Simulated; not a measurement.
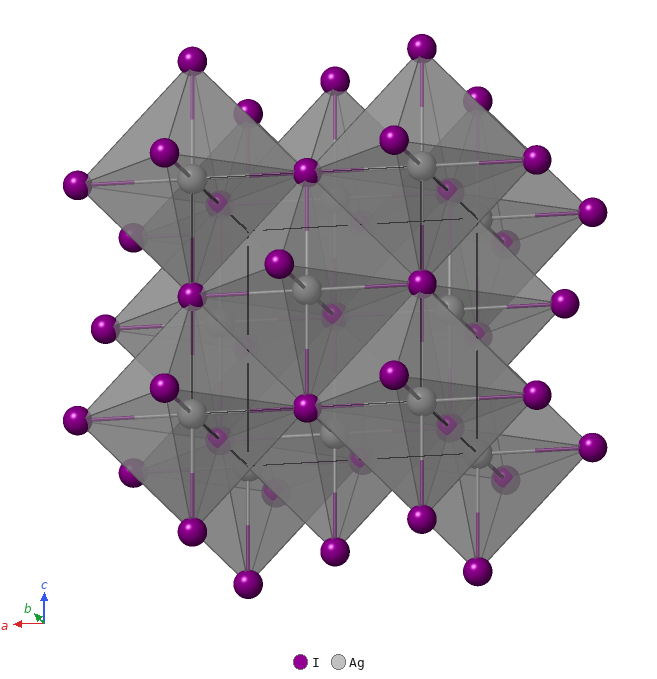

We look at a polyhedral model of the crystal from a general direction. The lines enclose the drawn cell (a repeat of the simulation cell); boundary atoms appear with their images. A few atoms beyond the faces are included. Cell: a = 6.022 Å, b = 6.022 Å, c = 6.158 Å, α = 90.00°, β = 90.00°, γ = 90.00°.

Summary of the structure:

The solid is AgI. Strictly the space group is I4/mmm (No. 139, within 0.01 Å). It is a distorted form of a face-centred cubic structure, space group Fm-3m (No. 225) within 0.25 Å: rock salt (NaCl type). Counting shared atoms by their share gives 4 Ag, 4 I, or 8 atoms. The polyhedra are AgI6 octahedra; they share corners and edges. Each I atom has six Ag in an octahedral arrangement at about 3.0 to 3.1 Å around it. The Ag atoms are each bonded to six I in an octahedral arrangement at about 3.0 to 3.1 Å. The bonds build a three-dimensional framework.

It goes back to a structure as deposited in the Crystallography Open Database. The cell was then strained or its atoms displaced on purpose. It was the input of a calculation with the program.

Time and hardware: the run behind this (2 atoms in its input) needed 19 s of wall time on one thread (processor not recorded). The program was a development build.
